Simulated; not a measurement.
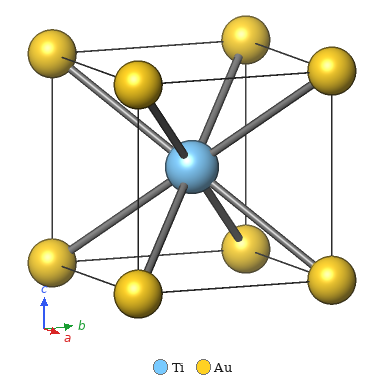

System: TiAu, space group Pm-3m (No. 221). The picture shows the conventional cell.

Starting cell:
```xyz
2
Lattice="3.2540 0.0000 0.0000 0.0000 3.2540 0.0000 0.0000 0.0000 3.2540" Properties=species:S:1:pos:R:3 pbc="T T T"
Ti    1.6270    1.6270    1.6270
Au    0.0000    0.0000    0.0000
```

How it was computed, with an electronic-structure code: periodic Kohn-Sham DFT of a crystal at fixed atoms, scaled to the stated factor times the given cell; pressure positive in compression, energy less spherical unpolarised free atoms. Level: PBE, no spin-orbit coupling.

method all-electron LAPW; relativity scalar; k mesh 10×10×10; occupations Fermi–Dirac; smearing width 0.08 eV; basis error target 1 (meV/atom); nucleus Gaussian.

V(given) is 17.23 Å³/atom.

Predict the energy less free atoms and pressure against V/V(given). The V/V(given) takes the values 0.941, 0.970, 1.000, 1.030, 1.060.

A third-order Birch–Murnaghan fit gives V0 = 17.40 Å³/atom, B0 = 140 GPa and B′ = 4.8. The energy less free atoms is −5.2611 eV/atom at V/V(given) 0.941 and −5.2852 eV/atom at 1.060; the lowest computed point is at V/V(given) 1.000 (−5.3016 eV/atom), and no other minimum shows among the points. The pressure falls from 11.8 GPa at V/V(given) 0.941 to −6.1 GPa at 1.060, and changes sign near 1.010.

```tsv
V/V(given)	energy less free atoms (eV/atom)	pressure (GPa)
0.941	-5.2611	11.8
0.970	-5.2895	6.2
1.000	-5.3016	1.4
1.030	-5.2994	-2.6
1.060	-5.2852	-6.1
```

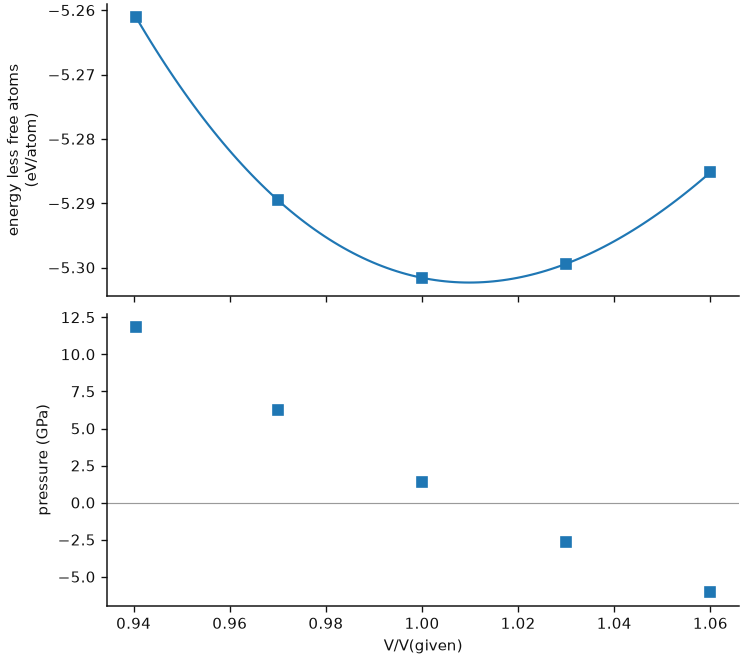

Keep in mind: no spin-orbit coupling on heavy atoms.

Run times: 5 timed runs behind this (inputs of 2 atoms) needed 19 to 30 s of wall time each (median 19 s), on one thread of AMD EPYC 7R13 (Zen 3). Launch command: `dft run input.yaml --threads 1 --pin off --max-ram 2048MiB --backend cpu --events-out ev --progress --plain --runs-dir out`. The hosts were shared, so the times are rough. The program was a development build.
